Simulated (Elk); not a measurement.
**Single-point calculation, with input and output: YbPb (part 2 of 2)**

Continued. System: YbPb (2 atoms in the cell). Method: DFT, LDA (Perdew-Wang), all-electron APW+lo, Dirac cores, scalar-relativistic bands, no spin polarisation (Elk 11.2.3 (patched build)); R·Gmax 7, 7×7×6 k-mesh. The structure derives from an entry of the Crystallography Open Database. Its volume is 1.08 times that of the source entry. It belongs to a series of runs on one base structure; here: settings varied at random.

Geometry of the input (Å; fractional positions):
```
3.6891  0.0000  0.0000
0.0000  3.6891  0.0000
0.0000  0.0000  4.5585
Yb 0.5000  0.5000  0.5000
Pb 0.0000  0.0000  0.0000
```

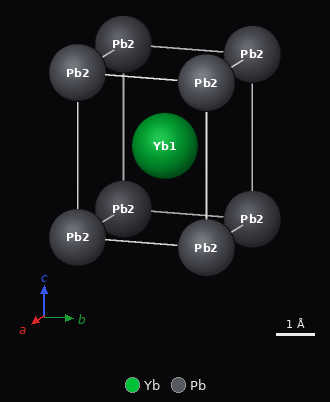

Fig. 1: The structure (spheres-only view of the cell of the calculation, seen slightly off an axis; atoms are numbered from 1 in the order of the input).

INFO.OUT, continued:
```
Charges :
 core                        :    114.0000000
 valence                     :    38.00000000
 interstitial                :    8.165577544
 muffin-tins (core leakage)
  species : 1 (Yb)
   atom 1                    :    64.61255912     (  0.6828609447E-04)
  species : 2 (Pb)
   atom 1                    :    79.22186334     (  0.1718362024E-01)
 total in muffin-tins        :    143.8344225
 total calculated charge     :    151.9827644
 total charge                :    152.0000000
 error                       :   0.1723555174E-01

┌─────────────────┐
│ Loop number : 2 │
└─────────────────┘

Energies :
 Fermi                       :     0.23300633295599
 sum of occupied eigenvalues :     -21540.190783882
 electron kinetic            :      39916.782598138
 core electron kinetic       :      39398.216827091
 Coulomb                     :     -74237.426052876
 Coulomb potential           :     -60712.009682646
 nuclear-nuclear             :     -2818.8095546420
 electron-nuclear            :     -82165.974535939
 Hartree                     :      10747.358037705
 Madelung                    :     -43881.421211553
 xc potential                :     -744.96369937436
 exchange                    :     -645.23993567563
 correlation                 :     -15.693727040437
 electron entropic           :    -0.56314072713705E-01
 total energy                :     -34981.633431527

Charges :
 core                        :    114.0000000
 valence                     :    38.00000000
 interstitial                :    7.473960017
 muffin-tins (core leakage)
  species : 1 (Yb)
   atom 1                    :    65.40796944     (  0.6685265632E-04)
  species : 2 (Pb)
   atom 1                    :    79.11807055     (  0.1718384436E-01)
 total in muffin-tins        :    144.5260400
 total calculated charge     :    151.9827693
 total charge                :    152.0000000
 error                       :   0.1723074859E-01

RMS change in Kohn-Sham potential (target) :    1.232965924     (  0.1000000000E-04)
Absolute change in total energy (target)   :    2.016617128     (  0.1000000000E-04)

[... loops left out ...]

┌──────────────────┐
│ Loop number : 19 │
└──────────────────┘

Energies :
 Fermi                       :     0.25499652739864
 sum of occupied eigenvalues :     -21535.244003254
 electron kinetic            :      39974.743866984
 core electron kinetic       :      39398.092454064
 Coulomb                     :     -74294.461389306
 Coulomb potential           :     -60627.289644558
 nuclear-nuclear             :     -2818.8095546420
 electron-nuclear            :     -82364.975810945
 Hartree                     :      10889.323976281
 Madelung                    :     -43980.816567027
 xc potential                :     -882.69822567984
 exchange                    :     -649.14172801809
 correlation                 :     -15.789613559985
 electron entropic           :    -0.16421298425981E-01
 total energy                :     -34984.665285198

Charges :
 core                        :    114.0000000
 valence                     :    38.00000000
 interstitial                :    5.858131767
 muffin-tins (core leakage)
  species : 1 (Yb)
   atom 1                    :    67.25438169     (  0.6355689635E-04)
  species : 2 (Pb)
   atom 1                    :    78.88748655     (  0.1638694790E-01)
 total in muffin-tins        :    146.1418682
 total calculated charge     :    151.9835799
 total charge                :    152.0000000
 error                       :   0.1642009862E-01

RMS change in Kohn-Sham potential (target) :   0.1270210198E-06 (  0.1000000000E-04)
Absolute change in total energy (target)   :   0.2570908691E-05 (  0.1000000000E-04)

Convergence targets achieved

┌──────────────────┐
│ Loop number : 20 │
└──────────────────┘

Energies :
 Fermi                       :     0.25499645020384
 sum of occupied eigenvalues :     -21535.244013252
 electron kinetic            :      39974.743863375
 core electron kinetic       :      39398.092443457
 Coulomb                     :     -74294.461394023
 Coulomb potential           :     -60627.289639914
 nuclear-nuclear             :     -2818.8095546420
 electron-nuclear            :     -82364.975825248
 Hartree                     :      10889.323985866
 Madelung                    :     -43980.816574066
 xc potential                :     -882.69823671405
 exchange                    :     -649.14172828958
 correlation                 :     -15.789613562843
 electron entropic           :    -0.16421312231139E-01
 total energy                :     -34984.665293813

Charges :
 core                        :    114.0000000
 valence                     :    38.00000000
 interstitial                :    5.858131931
 muffin-tins (core leakage)
  species : 1 (Yb)
   atom 1                    :    67.25438150     (  0.6355688387E-04)
  species : 2 (Pb)
   atom 1                    :    78.88748657     (  0.1638694643E-01)
 total in muffin-tins        :    146.1418681
 total calculated charge     :    151.9835799
 total charge                :    152.0000000
 error                       :   0.1642009715E-01

┌──────────────────────────────┐
│ Self-consistent loop stopped │
└──────────────────────────────┘

Warning : core states of species 2 leak from the muffin-tin :   0.1638694643E-01

Wrote STATE.OUT
```

File EVALCORE.OUT:
```
Species :    1 (Yb), atom :    1
 n =  1, l =  0, k =  1 :   -2245.624768
 n =  2, l =  0, k =  1 :   -380.0121209
 n =  2, l =  1, k =  1 :   -362.5480618
 n =  2, l =  1, k =  2 :   -324.1100749
 n =  3, l =  0, k =  1 :   -85.38390617
 n =  3, l =  1, k =  1 :   -77.66607428
 n =  3, l =  1, k =  2 :   -69.51004056
 n =  3, l =  2, k =  2 :   -56.33781015
 n =  3, l =  2, k =  3 :   -54.55439029
 n =  4, l =  0, k =  1 :   -16.51390516
 n =  4, l =  1, k =  1 :   -13.39234137
 n =  4, l =  1, k =  2 :   -11.53689668
 n =  4, l =  2, k =  2 :   -6.395549701
 n =  4, l =  2, k =  3 :   -6.057521525

Species :    2 (Pb), atom :    1
 n =  1, l =  0, k =  1 :   -3230.309371
 n =  2, l =  0, k =  1 :   -576.9741332
 n =  2, l =  1, k =  1 :   -554.1737563
 n =  2, l =  1, k =  2 :   -473.7788072
 n =  3, l =  0, k =  1 :   -138.1456143
 n =  3, l =  1, k =  1 :   -127.8450470
 n =  3, l =  1, k =  2 :   -109.9106450
 n =  3, l =  2, k =  2 :   -92.94171297
 n =  3, l =  2, k =  3 :   -89.12296697
 n =  4, l =  0, k =  1 :   -30.91272710
 n =  4, l =  1, k =  1 :   -26.45768099
 n =  4, l =  1, k =  2 :   -22.05809989
 n =  4, l =  2, k =  2 :   -14.79239838
 n =  4, l =  2, k =  3 :   -13.97136422
 n =  4, l =  3, k =  3 :   -4.554154827
 n =  4, l =  3, k =  4 :   -4.369084005
 n =  5, l =  0, k =  1 :   -4.861450511
 n =  5, l =  1, k =  1 :   -3.335556924
 n =  5, l =  1, k =  2 :   -2.505266627
```

File EFG.OUT:
```
(electric field gradient tensor is in Cartesian coordinates)


Species :    1 (Yb), atom :    1

 EFG tensor :
 -0.7948297822E-01 -0.2712751599E-16 -0.1334900275E-16
 -0.2712751599E-16 -0.7948297822E-01  0.2621081151E-17
 -0.1334900275E-16  0.2621081151E-17  0.1589659564
 trace :   0.1443289932E-14
 eigenvalues :
 -0.7948297822E-01 -0.7948297822E-01  0.1589659564


Species :    2 (Pb), atom :    1

 EFG tensor :
  -1.857561959      0.1721065693E-17 -0.3256946785E-15
  0.1721065693E-17  -1.857561959      0.5935711454E-17
 -0.3256946785E-15  0.5935711454E-17   3.715123918
 trace :   0.6705747069E-13
 eigenvalues :
  -1.857561959      -1.857561959       3.715123918
```

File LINENGY.OUT:
```
Species : 1 (Yb), atom : 1
 APW functions :
  l = 0, energy derivative = 0 :   0.1500000000
  l = 1, energy derivative = 0 :   0.1500000000
  l = 2, energy derivative = 0 :   0.1500000000
  l = 3, energy derivative = 0 :   0.1500000000
  l = 4, energy derivative = 0 :   0.1500000000
  l = 5, energy derivative = 0 :   0.1500000000
  l = 6, energy derivative = 0 :   0.1500000000
  l = 7, energy derivative = 0 :   0.1500000000
  l = 8, energy derivative = 0 :   0.1500000000
 local-orbital functions :
  l.o. = 1, l = 0, energy derivative = 0 :   0.1500000000
  l.o. = 1, l = 0, energy derivative = 1 :   0.1500000000
  l.o. = 2, l = 1, energy derivative = 0 :   0.1500000000
  l.o. = 2, l = 1, energy derivative = 1 :   0.1500000000
  l.o. = 3, l = 2, energy derivative = 0 :   0.1500000000
  l.o. = 3, l = 2, energy derivative = 1 :   0.1500000000
  l.o. = 4, l = 3, energy derivative = 0 :   0.1500000000
  l.o. = 4, l = 3, energy derivative = 1 :   0.1500000000
  l.o. = 5, l = 3, energy derivative = 0 :   0.1500000000
  l.o. = 5, l = 3, energy derivative = 0 :   0.2245623259
  l.o. = 6, l = 0, energy derivative = 0 :   0.1500000000
  l.o. = 6, l = 0, energy derivative = 0 :   -1.653984623
  l.o. = 7, l = 1, energy derivative = 0 :   0.1500000000
  l.o. = 7, l = 1, energy derivative = 0 :  -0.5864526750
  l.o. = 8, l = 3, energy derivative = 0 :   0.1500000000
  l.o. = 8, l = 3, energy derivative = 1 :   0.1500000000
  l.o. = 8, l = 3, energy derivative = 2 :   0.1500000000

Species : 2 (Pb), atom : 1
 APW functions :
  l = 0, energy derivative = 0 :   0.1500000000
  l = 1, energy derivative = 0 :   0.1500000000
  l = 2, energy derivative = 0 :   0.1500000000
  l = 3, energy derivative = 0 :   0.1500000000
  l = 4, energy derivative = 0 :   0.1500000000
  l = 5, energy derivative = 0 :   0.1500000000
  l = 6, energy derivative = 0 :   0.1500000000
  l = 7, energy derivative = 0 :   0.1500000000
  l = 8, energy derivative = 0 :   0.1500000000
 local-orbital functions :
  l.o. = 1, l = 0, energy derivative = 0 :   0.1500000000
  l.o. = 1, l = 0, energy derivative = 1 :   0.1500000000
  l.o. = 2, l = 1, energy derivative = 0 :   0.1500000000
  l.o. = 2, l = 1, energy derivative = 1 :   0.1500000000
  l.o. = 3, l = 2, energy derivative = 0 :   0.1500000000
  l.o. = 3, l = 2, energy derivative = 1 :   0.1500000000
  l.o. = 4, l = 2, energy derivative = 0 :   0.1500000000
  l.o. = 4, l = 2, energy derivative = 0 :  -0.3174424450
  l.o. = 5, l = 0, energy derivative = 0 :   0.1500000000
  l.o. = 5, l = 0, energy derivative = 0 :   0.5831875496
```

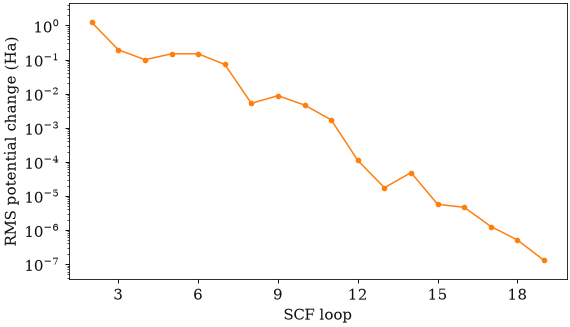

Fig. 2: Convergence of the self-consistent field: RMS potential change against the SCF loop. The residual comes down, with one marked jump up, by a factor of about 3, at step 14.

Time and hardware: the Elk run behind this (2 atoms in its input) took 69 s (wall time) on one thread (processor not recorded). Launch command: `OMP_NUM_THREADS=1 elk`.
